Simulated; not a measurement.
SiNi: several calculations on one system

**1. Relaxation**

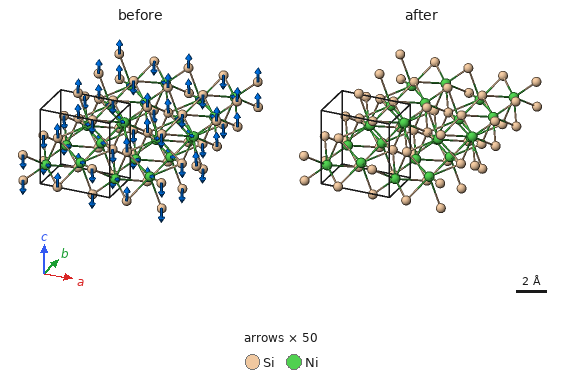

The structure of crystalline SiNi (set up in Pnma) before (left) and after (right) a relaxation, at one scale. The blue arrows give the displacements (the part carried along by the change of the cell is left out), 50 times their true length.

Style: ball-and-stick. Shown: the cell of the calculation, repeated 2 × 3 × 1 with one cell outlined, from a free direction.

Method: DFT PBEsol, scalar-relativistic, plane waves, PAW.

The input:
```yaml
crystal:
  lattice:
    - [5.1731, 0.0, 0.0]
    - [0.0, 3.3381, 0.0]
    - [0.0, 0.0, 5.6049]
  atoms:
    - { symbol: Si, position: [0.32128, 0.75, 0.0825] }
    - { symbol: Si, position: [0.17872, 0.25, 0.5825] }
    - { symbol: Si, position: [0.82128, 0.75, 0.4175] }
    - { symbol: Si, position: [0.67872, 0.25, 0.9175] }
    - { symbol: Ni, position: [0.00779, 0.25, 0.18752] }
    - { symbol: Ni, position: [0.49221, 0.75, 0.68752] }
    - { symbol: Ni, position: [0.50779, 0.25, 0.31248] }
    - { symbol: Ni, position: [0.99221, 0.75, 0.81248] }
basis:
  ecutwfc: 420
kpoints:
  mp_grid: { grid: [8, 10, 6] }
hamiltonian:
  xc: pbesol
scf:
  occupations: { method: gaussian, width: 0.1 }
output:
  forces: true
  stress: true
  eigenvalues: true
relax:
  adjacent_minimum: "off"
  f_tol: 0.005
  max_steps: 80
  cell: { stress_tol: 0.05 }
```

Run as
```bash
dft run input.yaml --threads 4 --pin off --max-ram 10240MiB --backend cpu --events-out ev --progress --plain --runs-dir out
```

Question: Summarise the run.

Answer: The energy falls by 38.5 meV per cell of the calculation in 4 accepted moves (5 points after the start). Largest force component: 0.058 eV/Å at the start, 0.0033 eV/Å at the end. The pressure goes from −4.31 to 0.01 GPa. The SCF was repeated once at an unchanged geometry on a basis and grid sized afresh for the cell, which shifted the energy by 0.7 meV per cell of the calculation at most. The largest moves relative to the cell, 0.022 Å, are those of Si1, Si2, Si3 and Si4. Si2 goes along +c. By element the largest moves are Si 0.022 Å, Ni 0.008 Å. Cell: a 5.173 → 5.088 Å (−1.6 %), b 3.338 → 3.358 Å (+0.6 %), c 5.605 → 5.528 Å (−1.4 %). Volume −2.4 %. Some distances before and after: Si1–Ni5 2.400 → 2.377 Å, Si1–Ni7 2.319 → 2.301 Å, Si1–Ni6 2.384 → 2.369 Å, Si1–Ni8 2.278 → 2.264 Å. The space group stays Pnma (No. 62).

Limits of the set-up: an element that often carries a moment was run without spin polarisation.

**2. Relaxation**

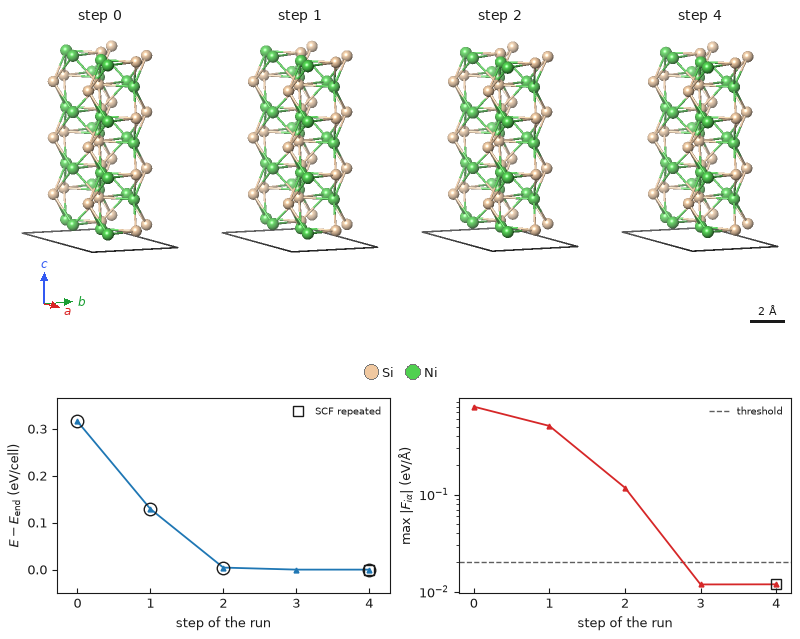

Frames of a relaxation of a slab of composition SiNi (cut from the Pnma phase), marked on the history of the run. The picture is a ball-and-stick view of the 2 × 1 repeat of the cell, outlined in the plane, without the vacuum, seen slightly off an axis.

Case: (0 1 0) slab, atoms relaxed. The slab is the (0 1 0) face of SiNi.

All numbers below come from DFT PBEsol, scalar-relativistic, plane waves, PAW.

Input file:
```yaml
crystal:
  lattice:
    - [5.0878282939, 0.0, 0.0]
    - [0.0, 5.5278301779, 0.0]
    - [0.0, 0.0, 25.0733144842]
  atoms:
    - { symbol: Si, position: [0.8214276659, 0.5865554857, 0.2991227987] }
    - { symbol: Si, position: [0.3214276659, 0.9134445143, 0.2991227987] }
    - { symbol: Ni, position: [0.9906992723, 0.1873863645, 0.2991227987] }
    - { symbol: Ni, position: [0.4906992723, 0.3126136355, 0.2991227987] }
    - { symbol: Si, position: [0.6785723341, 0.0865554857, 0.3660818658] }
    - { symbol: Si, position: [0.1785723341, 0.4134445143, 0.3660818658] }
    - { symbol: Ni, position: [0.5093007277, 0.6873863645, 0.3660818658] }
    - { symbol: Ni, position: [0.0093007277, 0.8126136355, 0.3660818658] }
    - { symbol: Si, position: [0.8214276659, 0.5865554857, 0.4330409329] }
    - { symbol: Si, position: [0.3214276659, 0.9134445143, 0.4330409329] }
    - { symbol: Ni, position: [0.9906992723, 0.1873863645, 0.4330409329] }
    - { symbol: Ni, position: [0.4906992723, 0.3126136355, 0.4330409329] }
    - { symbol: Si, position: [0.6785723341, 0.0865554857, 0.5] }
    - { symbol: Si, position: [0.1785723341, 0.4134445143, 0.5] }
    - { symbol: Ni, position: [0.5093007277, 0.6873863645, 0.5] }
    - { symbol: Ni, position: [0.0093007277, 0.8126136355, 0.5] }
    - { symbol: Si, position: [0.8214276659, 0.5865554857, 0.5669590671] }
    - { symbol: Si, position: [0.3214276659, 0.9134445143, 0.5669590671] }
    - { symbol: Ni, position: [0.9906992723, 0.1873863645, 0.5669590671] }
    - { symbol: Ni, position: [0.4906992723, 0.3126136355, 0.5669590671] }
    - { symbol: Si, position: [0.6785723341, 0.0865554857, 0.6339181342] }
    - { symbol: Si, position: [0.1785723341, 0.4134445143, 0.6339181342] }
    - { symbol: Ni, position: [0.5093007277, 0.6873863645, 0.6339181342] }
    - { symbol: Ni, position: [0.0093007277, 0.8126136355, 0.6339181342] }
    - { symbol: Si, position: [0.8214276659, 0.5865554857, 0.7008772013] }
    - { symbol: Si, position: [0.3214276659, 0.9134445143, 0.7008772013] }
    - { symbol: Ni, position: [0.9906992723, 0.1873863645, 0.7008772013] }
    - { symbol: Ni, position: [0.4906992723, 0.3126136355, 0.7008772013] }
basis:
  ecutwfc: 420
kpoints:
  mp_grid: { grid: [7, 6, 1] }
hamiltonian:
  xc: pbesol
scf:
  occupations: { method: gaussian, width: 0.1 }
output:
  forces: true
  eigenvalues: true
  write_density: true
  write_potential: true
  elf: true
  volumetric_format: npy
relax:
  adjacent_minimum: "off"
  f_tol: 0.02
  max_steps: 60
efield:
  axis: 3
  dipole_correction: true
  ramp_width: 0.04
```

Run as
```bash
dft run input.yaml --threads 4 --pin off --max-ram 10240MiB --backend cpu --events-out ev --progress --plain --runs-dir out
```

> What happens along the run?

The largest moves relative to the structure's centre, 0.14 Å, are those of Ni3, Ni4, Ni27 and Ni28. Ni28 goes at 10° to the normal (−c side). Largest moves by element: Ni 0.14 Å, Si 0.10 Å. The lattice vectors keep their values. Some distances before and after: Ni3–Si5 2.377 → 2.265 Å, Si1–Ni3 2.369 → 2.285 Å, Ni3–Si6 2.301 → 2.224 Å, Si13–Ni15 2.369 → 2.342 Å. Among the angles between lasting bonds that change: Si5–Ni3–Si6 83.7° → 88.0°, Ni3–Si6–Ni4 68.6° → 71.8°, Si2–Ni3–Si5 109.9° → 112.9°. The energy falls by 0.316 eV per cell of the calculation in 3 accepted moves (4 points after the start). The largest force component goes from 0.8 to 0.012 eV/Å. 1 step only repeated the SCF at the same geometry. Energy changes below include the shifts from bases selected anew. From step 0 to 1: Ni atoms move most (0.05 Å), energy −0.187 eV per cell of the calculation. From step 1 to 2: Ni atoms move most (0.10 Å), energy −0.125 eV per cell of the calculation. From step 2 to 4: energy −4.4 meV per cell of the calculation.

```tsv
step	E − E(0), meV/atom	largest force component, eV/Å	note
0	0.00	0.8014	
1	-6.66	0.5077	
2	-11.12	0.1174	
3	-11.28	0.0119	
4	-11.28	0.0119	same geometry, SCF repeated
```

Limits of the set-up: an element that often carries a moment was run without spin polarisation.

**3. A change**

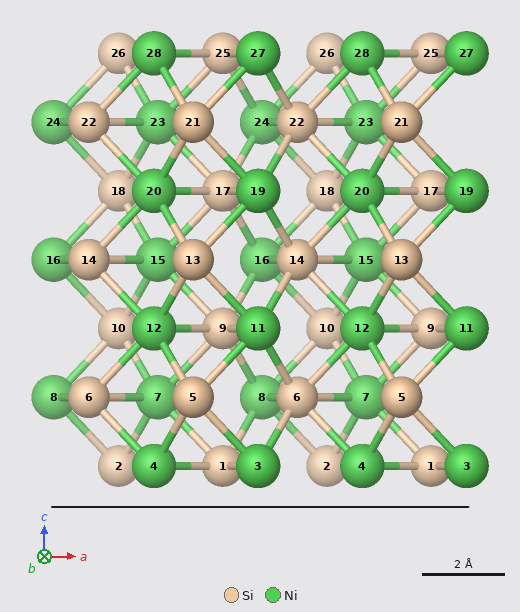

The starting point is a (0 1 0) slab of SiNi as cut from the relaxed bulk. A ball-and-stick model of the 2 × 1 repeat of the cell, outlined in the plane, without the vacuum, seen along the b axis.

Computed with DFT PBEsol, scalar-relativistic, plane waves, PAW. Settings: plane-wave cutoff 420 eV; occupations gaussian; smearing width 0.1 eV; no spin polarisation. The k-mesh is chosen for each cell (7×6×10, 7×6×1).

Change: The atoms of the slab are relaxed at the bulk's in-plane cell.

Predict the response.

Answer. The surface energy (mean of the two faces) falls from 2.25 to 2.16 J/m². The top spacing, between the Si2Ni2 and Si2Ni2 planes, goes from 1.68 to 1.60 Å (−4.9 %), the bottom one (Si2Ni2 to Si2Ni2) from 1.68 to 1.60 Å (−4.9 %). The top plane rumples by 0.08 Å. The cell doesn't change. The largest moves relative to the structure's centre, 0.14 Å, are those of Ni3, Ni4, Ni27 and Ni28. Ni28 goes at 10° to the normal (−c side). Largest moves by element: Ni 0.14 Å, Si 0.10 Å. Near-neighbour distances before and after: Ni–Si 2.374 → 2.265 to 2.389 Å, Ni–Si 2.301 → 2.224 to 2.320 Å, Ni–Si 2.264 → 2.259 Å.

Drawn alike, the variant:

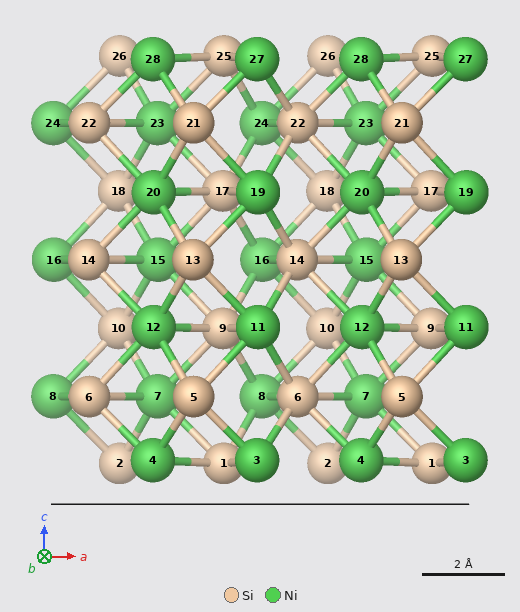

Limits of the set-up: an element that often carries a moment was run without spin polarisation.

Wall times, where recorded: PBEsol single point (2 runs, 8 to 28 atoms), 11 s to 2.6 min each; PBEsol relaxation (28 atoms), 8.1 min. They ran on 4 threads of Intel Xeon Platinum 8259CL (Skylake/Cascade Lake). This isn't a like-for-like benchmark. The hosts were shared, and the program was a development build.
